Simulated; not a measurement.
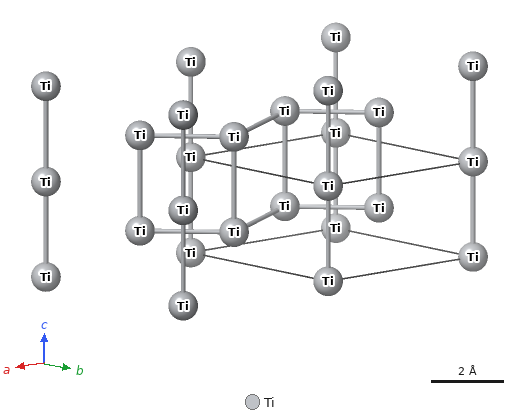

The starting point is solid Ti (set up in P6/mmm). A ball-and-stick model of the cell of the calculation, repeated 2 × 1 × 2 with one cell outlined, seen from a free direction.

The calculation used DFT PBE, scalar-relativistic, plane waves, PAW. Settings: plane-wave cutoff 420 eV; occupations gaussian; smearing width 0.1 eV; no spin polarisation. The k-mesh is chosen for each cell (12×12×14, 12×12×16).

Now this is done to it. Every titanium atom is replaced by ruthenium, which gives Ru. Cell and atoms are relaxed again (to zero pressure within 0.1 GPa, forces under 0.01 eV/Å).

Predict the response.

The volume per atom goes from 17.15 to 14.11 Å³. It is metallic before and after. Cell: a = b 4.580 → 4.267 Å (−6.8 %), c 2.832 → 2.684 Å (−5.2 %). Volume −17.7 %. The space group stays P6/mmm (No. 191).

Drawn alike, the variant:

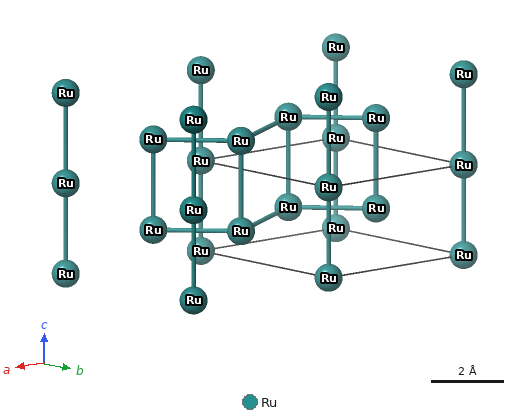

Run times: of two of the runs behind this (PBE cell relaxation; inputs of 3 atoms), the shorter took 5.8 s of wall time and the longer 54 s, on 1 to 4 threads of Arm Neoverse V2 or Intel Xeon 6975P-C (Granite Rapids). The hosts were shared, so the times are rough. The program was a development build.
